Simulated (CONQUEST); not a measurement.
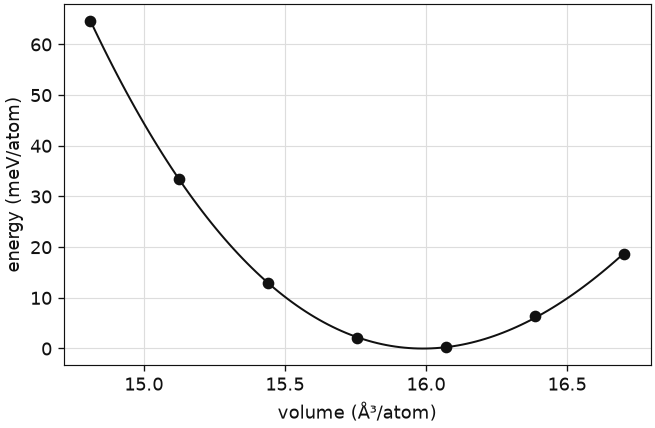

The plot gives the computed energy against volume for TaP, space group I4_1md (No. 109).

Starting cell:
```yaml
crystal:
  lattice:
    - [3.32500, 0.00000, 0.00000]
    - [0.00000, 3.32500, 0.00000]
    - [0.00000, 0.00000, 11.40139]
  atoms:
    - { symbol: Ta, position: [0.00000, 0.00000, 0.74958] }
    - { symbol: Ta, position: [0.50000, 0.50000, 0.24958] }
    - { symbol: Ta, position: [0.00000, 0.50000, 0.99958] }
    - { symbol: Ta, position: [0.50000, 0.00000, 0.49958] }
    - { symbol: P, position: [0.00000, 0.00000, 0.16642] }
    - { symbol: P, position: [0.50000, 0.50000, 0.66642] }
    - { symbol: P, position: [0.00000, 0.50000, 0.41642] }
    - { symbol: P, position: [0.50000, 0.00000, 0.91642] }
```

Method: DFT in numerical atomic orbitals with pseudopotentials, no spin polarisation; energies at scaled volumes of the given cell, shape and fractions fixed, counted from the fit's minimum, third-order Birch-Murnaghan fit (CONQUEST 1.3). Level: PBE.

k mesh 8×8×3; occupations Fermi–Dirac; smearing width 0.05 eV; potentials PseudoDojo NC PBE; program settings basis DZP, grid points 32,32,108.

From this curve and the settings, what does the calculation give for the pressure at the same points?

The pressure falls from 18.72 GPa at volume 14.81 Å³/atom to −7.96 GPa at 16.70 Å³/atom, and changes sign near 15.99 Å³/atom.

| volume (Å³/atom) | pressure (GPa) |
| --- | --- |
| 14.81 | 18.72 |
| 15.13 | 12.96 |
| 15.44 | 8.01 |
| 15.76 | 3.11 |
| 16.07 | −1.12 |
| 16.39 | −4.79 |
| 16.70 | −7.96 |

Caveats: shape and atomic fractions are frozen while scaling, which makes layered, chain and framework solids too stiff.

Run time: the PBE equation of state behind this took 13 min of wall time on one thread of Intel Xeon Platinum 8581C (Emerald Rapids). The host was shared with other jobs.
